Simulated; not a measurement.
System: rocksalt NaH, space group Fm-3m (No. 225), 2 atoms in the primitive cell, relaxed with r2SCAN; cubic a = 4.795 Å. Starting point: PBE, built-in PAW set, no spin polarisation, no spin-orbit coupling, 6×6×6 k mesh, 420 eV cutoff, fixed occupations. Many-body step: G0W0 with empty bands 82, screening cutoff 120 eV and frequency treatment contour deformation.

In PBE the smallest gap over these k points is 3.85 eV, with direct gaps of 4.67 eV at L, 4.86 eV at X and 5.35 eV at (0.17, −0.50, −0.33).

### What does G0W0 give?

Over the k points that were corrected, the smallest gap goes from 3.85 eV in PBE ((0.17, −0.50, −0.33) to L) to 6.01 eV in G0W0 ((0.17, −0.50, −0.33) to L), a change of +2.16 eV (+56 %). Counted from the valence top, the lowest empty level moves by +2.16 eV at L, +2.16 eV at X and +2.18 eV at (0.17, −0.50, −0.33); over the 10 points that were corrected the shifts run from +2.16 to +2.29 eV: a spread of 0.13 eV on a mean of 2.20 eV, so one scissor shift describes this level well. Down to 3.6 eV under the top, the filled levels keep their spacing within a few percent.

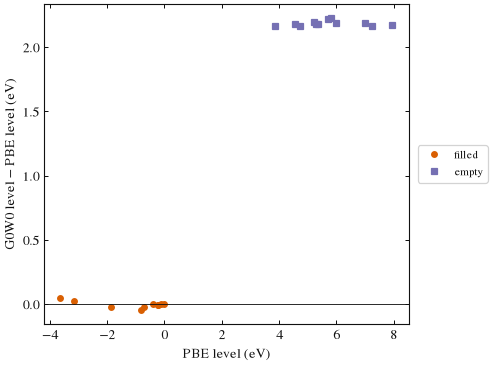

Change of each level from PBE to G0W0 against its PBE energy, both sets counted from their own valence top.

| k point | PBE direct gap (eV) | G0W0 direct gap (eV) |
| --- | --- | --- |
| L | 4.67 | 6.88 |
| X | 4.86 | 7.02 |
| (0.17, −0.50, −0.33) | 5.35 | 7.53 |

Bands, cutoffs and mesh are finite, so these values aren't at the basis limit.

Cost: the run behind this (2 atoms in its input) took 51 s of wall time on one NVIDIA H100 GPU, with 2 threads of AMD EPYC 7R13 (Zen 3). The host was shared, so the time is rough. The program was a development build.
